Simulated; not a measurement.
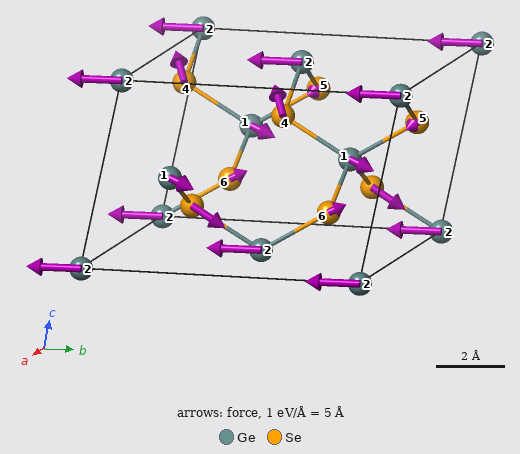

Starting geometry of a crystal of GeSe$_{2}$ (set up in P1) with the computed forces as purple arrows. A ball-and-stick model of the conventional cell (2 times the calculation's cell), seen slightly off an axis. Lengths and directions refer to the drawn axes.

Case: all atoms moved at random, sigma 0.02 Å for each component; relaxed back.

Method: DFT PBE, scalar-relativistic, plane waves, PAW. (plane-wave cutoff 420 eV; k-point mesh 6 × 6 × 6; occupations gaussian; smearing width 0.05 eV; no spin polarisation; cell and atoms relaxed; force threshold 0.01 eV/Å; at most 80 steps)

> What follows when this structure is relaxed?

It isn't relaxed: the largest force vector, on a Ge atom, is 0.33 eV/Å. The final displacements follow the starting forces only in part (cosine between the two patterns 0.71). The atom that moves furthest relative to the cell is a Se atom (0.032 Å roughly along [0 1 3]). Largest moves by element: Se 0.032 Å, Ge 0.029 Å. Cell: a 8.545 → 8.572 Å (+0.3 %), b 8.545 → 8.576 Å (+0.4 %), c 6.465 → 6.457 Å (−0.1 %), β 131.4° → 131.6°. Volume +0.2 %. Some distances before and after: Ge–Se 2.437 → 2.402 Å, Ge–Se 2.383 → 2.402 Å, Ge–Se 2.409 → 2.401 Å. The space group (tolerance 0.01 Å) goes from P1 (No. 1) to I-42d (No. 122). The energy falls by 1.7 meV per atom in 2 accepted moves (3 points after the start). The largest force component goes from 0.25 to 0.0049 eV/Å. Pressure: −0.21 GPa at the start and 0.02 GPa at the end. The SCF was repeated once at an unchanged geometry on a basis and grid sized afresh for the cell, which shifted the energy by less than 0.05 meV per atom at most. Cost: 2.8 min on 1 thread of Intel(R) Xeon(R) 6975P-C (Granite Rapids), on a shared host, peak memory 1 GiB.
